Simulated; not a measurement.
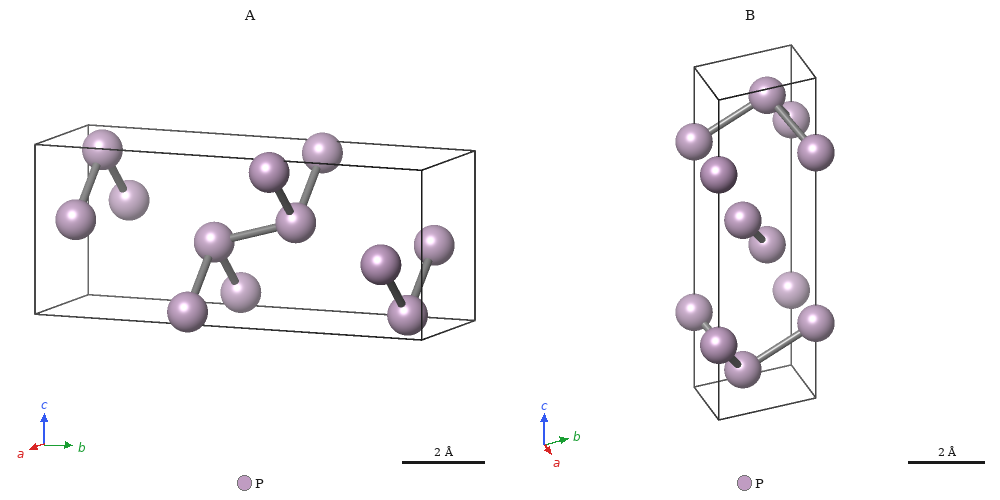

Two structures of P, each relaxed (cell and atoms) at zero pressure; conventional cells in solid outline, small ones repeated, each panel with its own scale. Alike in all runs: unnamed code; functional PBEsol; potentials built-in PAW; cutoff 420 eV; occupations fermi-dirac, width 0.05 eV; no spin polarisation; no spin-orbit coupling.

Name the structure in each panel.

Answer. A: 8 atoms a cell on a base-centred orthorhombic lattice, Cmce; B: α-arsenic (A7) type, R-3m.

Rank them by energy, lowest first.

Answer. B, then A (+41 meV/atom), static energies at zero smearing.

Collect the results in a table.

Answer.
| panel | space group | E − E(lowest) (meV/atom) | volume (Å³/atom) |
| --- | --- | --- | --- |
| B | R-3m | 0 | 15.1 |
| A | Cmce | 41 | 17.9 |

At room conditions P is orthorhombic, which this level doesn't put lowest.

The starts are database entries or structure types tried for this composition, and the most stable form need not be among them. Approximate functionals can misorder forms that lie within a few tens of meV/atom, as they do the rutile and anatase forms of TiO₂.

Caveat: the plane-wave basis is chosen anew once the cell has moved, so the energies of steps on either side of that aren't comparable.

Time and hardware: of two timed runs behind this (PBEsol cell relaxation; inputs of 2 to 4 atoms), the shorter needed 13 s of wall time and the longer 51 s, on 2 threads of AMD EPYC 7R43 (Zen 3) or Intel Xeon at 2.5 GHz (Skylake/Cascade Lake). The hosts were shared with other jobs. The program was a development build.
